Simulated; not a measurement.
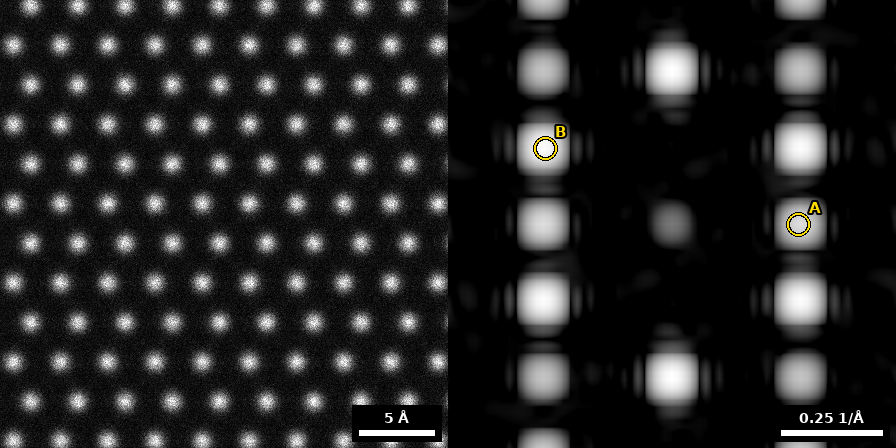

Z-contrast image of a crystal. Simulation: incoherent imaging, intensity Z^1.7 per atom, probe width 0.96 Å, thin sample. The probe carries 25 % of its weight in a tail 2.5 times as wide. Shot noise was added.

The right panel is the modulus of the image's Fourier transform on a logarithmic scale.

Q: Which lattice spacings do the marked spots stand for, and what angle do A and B enclose?

A: 3.2 Å, B: 2.7 Å; A and B enclose about 149°.

The crystal is WO3 (P4/nmm, No. 129) along [101]; the spots are (-1 0 1) and (1 -1 -1). Model: the input geometry of an electronic-structure calculation (not necessarily at equilibrium).

The run behind this (8 atoms in its input) took 9.8 s of wall time on 2 threads (processor not recorded). The program was a development build.
